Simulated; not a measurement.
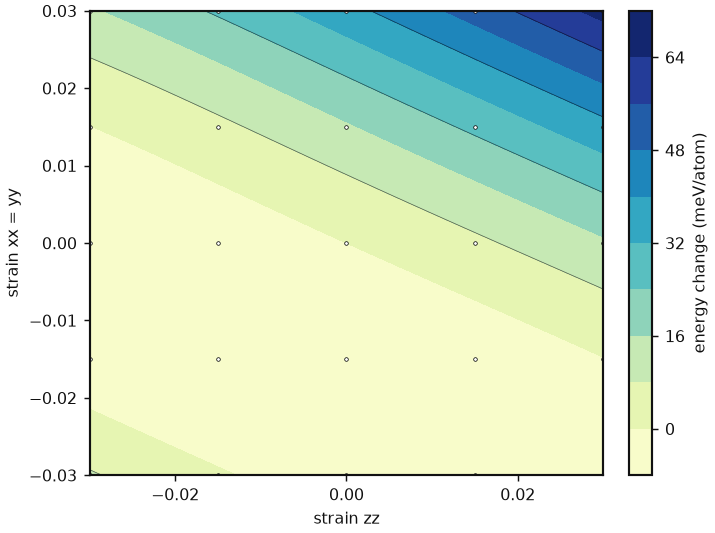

The figure shows the map of the energy change over strain zz and strain xx = yy.

Computed with an electronic-structure code: biaxial strain in the xy plane and strain along z of a crystal, fractional coordinates fixed, by plane-wave density functional theory with PAW datasets, free energies less that of the undisturbed cell, pressure positive in compression. Level: PBEsol, no spin polarisation.

Q: For which of these solids was it computed?
A. ZnCu, Pm-3m (No. 221), 12.8 Å³/atom
B. Bi, R-3m (No. 166), 35.4 Å³/atom
C. Nb, Im-3m (No. 229), 18.4 Å³/atom

A: A, ZnCu: energy change from −6.94 meV/atom to 66.90 meV/atom. The others give: Nb, energy change from −25 meV/atom to 154 meV/atom; Bi, energy change from −0.35 meV/atom to 49.89 meV/atom.

For Bi, limits of the calculation: reference crystal is not relaxed.

For Nb, limits of the calculation: reference crystal is not relaxed.

For ZnCu, limits of the calculation: reference crystal is not relaxed.

Run times: 73 of the runs behind this (PBEsol single point) took 3 to 20 s of wall time each (median 12 s), on one thread of Arm Neoverse N1 or Arm Neoverse V1. The hosts were shared, and the program was a development build.
